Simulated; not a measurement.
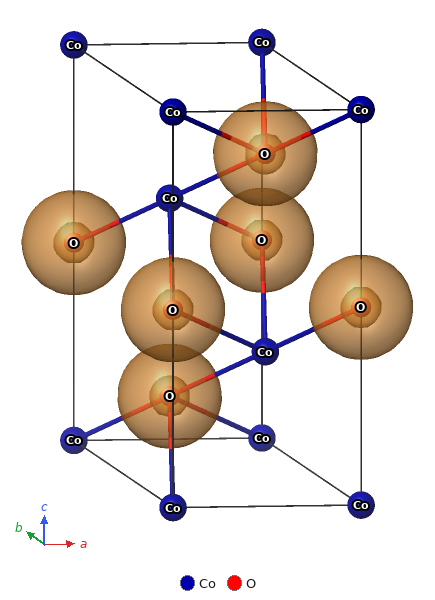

The picture shows: CoO. Isosurface of the electron localisation function at 0.65 (orange), seen at an oblique angle. Core shells and regions of very low density are left out. Sticks mark near contacts.

Space group R-3m; a structure from a database of computed crystals, not necessarily the ambient phase; spin-polarised.

The calculation used Kohn-Sham DFT of a periodic cell, PBEsol with D3(BJ), built-in PAW.

```
Co O
1.0
     3.06441    0.00000    0.00000
    -1.53220    2.65385    0.00000
     0.00000    0.00000    7.09606
Co O
3 3
Cartesian
  0.0000 0.0000 0.0000
  1.5322 0.8846 2.3653
  0.0000 1.7692 4.7307
  0.0000 1.7692 1.1827
  0.0000 0.0000 3.5480
  1.5322 0.8846 5.9134
```

Where are the electrons localised?

Answer. The ELF exceeds this value in three regions wrapped around O (the valence shell of each), counted in one cell of 6 atoms. Any copies at cell faces, edges or corners count once.

Values along the shortest contacts:
Co–O (2.13 Å): the ELF peaks at about 0.80 in the valence shell of O, 0.6 Å from its nucleus, and is about 0.15 at the midpoint (no shared electron pair shows on this line).

Does the calculation make it a metal, or give it a gap?

Answer. It has no gap at the Fermi level in this calculation; for some compounds with open d or f shells that is a failure of the functional, or of the magnetic order tried, and not a property.

The PBEsol+D3(BJ) cell relaxation behind this (2 atoms in its input) took 43 s (wall time) on 2 threads of AMD EPYC 9R45 (Zen 5), with a peak memory of 0.44 GiB. Command: `dft run input.yaml --threads 2 --pin off --max-ram 5632MiB --backend cpu --events-out ev --progress --plain --runs-dir out`. The host was shared, and the program was a development build.
